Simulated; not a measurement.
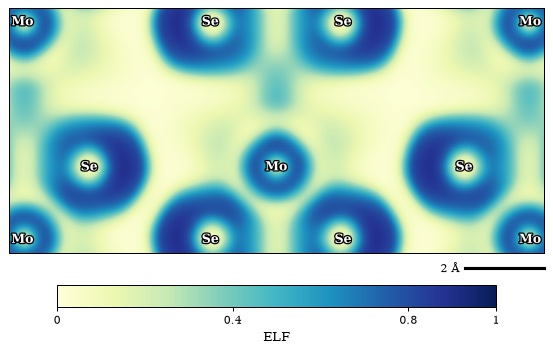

The picture shows: MoSe2. ELF on the (110) plane of the conventional cell.

Space group P6₃/mmc; changed on purpose from its base cell (in-plane strain -0.02, out-of-plane length and atoms relaxed by PAW); computed pressure about 3 GPa in this cell; computed without spin polarisation.

Level of theory: DFT, LDA, PAW with the program's default frozen-core files, scalar-relativistic; relaxation of cell and atoms.

```xyz
6
Lattice="3.1835 0.0000 0.0000 -1.5917 2.7570 0.0000 0.0000 0.0000 12.8627" Properties=species:S:1:pos:R:3 pbc="T T T"
Mo    0.0000    1.8380    3.2157
Mo    1.5918    0.9190    9.6470
Se    0.0000    1.8380    7.9652
Se    1.5918    0.9190    1.5339
Se    0.0000    1.8380   11.3288
Se    1.5918    0.9190    4.8975
```

Q: What does the map show?

A: The section cuts through Mo and Se sites. Mo–Se (2.49 Å): the ELF is about 0.50 at the midpoint. The features right at Mo lie inside the PAW spheres, where the map follows smoothed inner orbitals and isn't to be read closely.

The LDA relaxation behind this (6 atoms in its input) needed 13 s on one thread of Intel Xeon Platinum 8488C (Sapphire Rapids), with a peak memory of 0.46 GiB. The host was shared, so the time is rough. The program was a development build.
